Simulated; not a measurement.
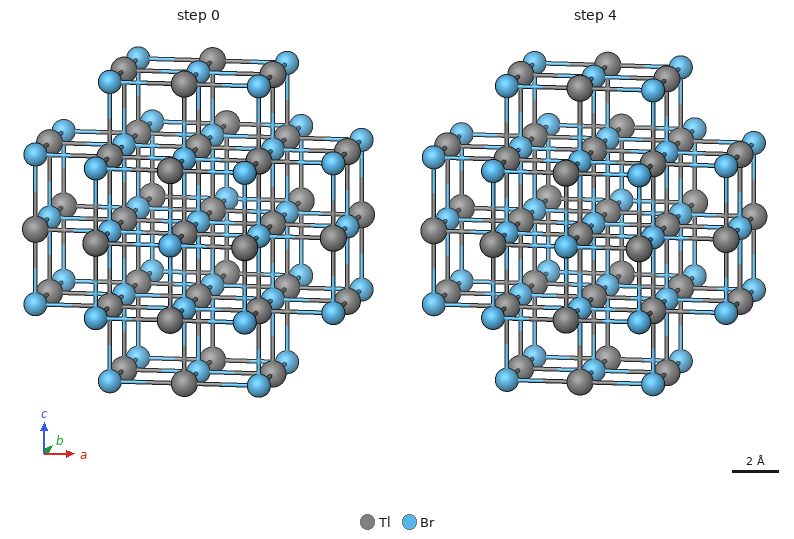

The structure of crystalline TlBr (set up in Fm-3m) before (left) and after (right) a relaxation, at one scale.

A ball-and-stick model of the conventional cell (4 times the calculation's cell), seen slightly off an axis. Lengths and directions refer to the drawn axes.

Computed with an electronic-structure code, DFT PBEsol, scalar-relativistic, plane waves, PAW. Set-up: plane-wave cutoff 420 eV; k-point mesh 8 × 8 × 8; occupations gaussian; smearing width 0.02 eV; no spin polarisation; cell and atoms relaxed; force threshold 0.005 eV/Å; at most 80 steps.

### Summarise the run.

The atoms keep their places relative to the cell (all moves are under 0.005 Å). Cell: a = b = c 6.684 → 6.560 Å (−1.9 %). Volume −5.5 %. Near-neighbour distances that change, for instance: Br–Tl 3.342 → 3.280 Å. The space group stays Fm-3m (No. 225). Over 3 accepted moves (4 points after the start) the energy falls by 13.9 meV per cell of the calculation. All forces vanish by symmetry, so only the cell relaxes. The pressure goes from −1.02 to 0.00 GPa. The SCF was repeated once at an unchanged geometry on a basis and grid sized afresh for the cell, which shifted the energy by 0.6 meV per cell of the calculation at most.

Time and hardware: a run of the PBEsol cell relaxation behind this (2 atoms in its input) took 3.5 s of wall time on 4 threads of AMD EPYC 7R13 (Zen 3), with a peak memory of 0.39 GiB. Launch command: `dft run input.yaml --threads 4 --pin off --max-ram 9216MiB --backend cpu --events-out ev --progress --plain --runs-dir out`. The host was shared, and the program was a development build.
